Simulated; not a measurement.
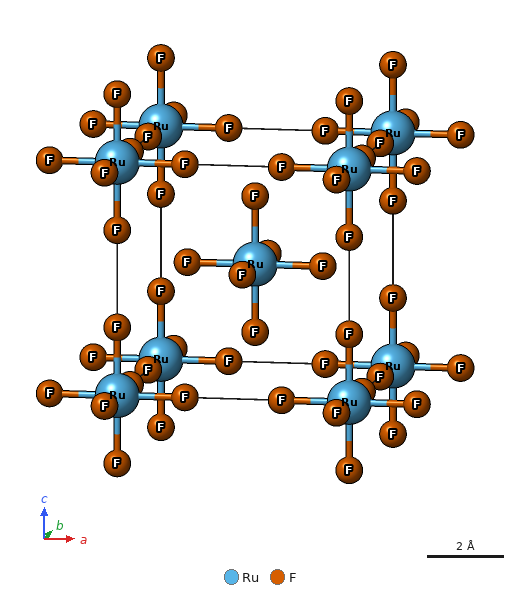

This is solid RuF6 (set up in Im-3m) in its unrelaxed database cell. Style: ball-and-stick. Shown: the conventional cell (2 times the calculation's cell), slightly off an axis. Lengths and directions refer to the drawn axes.

Theory: DFT PBEsol, scalar-relativistic, plane waves, PAW. Set-up: plane-wave cutoff 420 eV; k-point mesh 8 × 8 × 8; occupations gaussian; smearing width 0.1 eV; collinear spin.

Now this is done to it. All lengths are scaled by +3.2 % (volume +9.8 %) and the F atoms are displaced by 0.07 Å relative to the cell: F7 0.07 Å along −c. No relaxation follows.

Input
```yaml
crystal:
  lattice:
    - [-3.2363501209, 3.2363501209, 3.2363501209]
    - [3.2363501209, -3.2363501209, 3.2363501209]
    - [3.2363501209, 3.2363501209, -3.2363501209]
  atoms:
    - { symbol: Ru, position: [0.0, 0.0, 0.0], spin: 1.06 }
    - { symbol: F, position: [0.0, 0.3018772856, 0.3018772856] }
    - { symbol: F, position: [0.0, 0.6981227144, 0.6981227144] }
    - { symbol: F, position: [0.3018772856, 0.0, 0.3018772856] }
    - { symbol: F, position: [0.6981227144, 0.0, 0.6981227144] }
    - { symbol: F, position: [0.3018772856, 0.3018772856, 0.0] }
    - { symbol: F, position: [0.6981227144, 0.6981227144, 0.0] }
basis:
  ecutwfc: 420
kpoints:
  mp_grid: { grid: [8, 8, 8] }
hamiltonian:
  xc: pbesol
scf:
  occupations: { method: gaussian, width: 0.1 }
output:
  forces: true
  stress: true
  eigenvalues: true
  populations: true
magnetization:
  spin_polarized: true
```

Run as
```bash
dft run input.yaml --threads 1 --pin off --max-ram 2560MiB --backend cpu --events-out ev --progress --plain --runs-dir out
```

What does the calculation give for the changed structure?

Answer. It costs 176 meV per atom. The pressure goes from 0.0 to −12.6 GPa. The largest forces, 2.9 eV/Å, act on 6 atoms; on F2 it points along −a. The forces point straight back along the displacements (cosine −1.00). The absolute magnetisation per cell goes from 2.05 to 2.07 μB (net moment 2.00 and 2.00 μB). Among the bonded contacts that change: F–Ru 1.829 → 1.954 Å. The space group stays Im-3m (No. 229).

The changed structure in the same view:

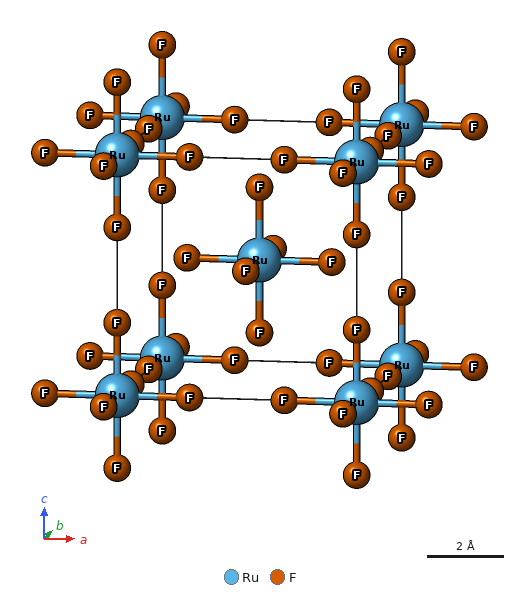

Time and hardware: of two timed runs behind this (PBEsol single point; inputs of 7 atoms), the shorter needed 14 s of wall time and the longer 16 s, on one thread (processor not recorded). The program was a development build.
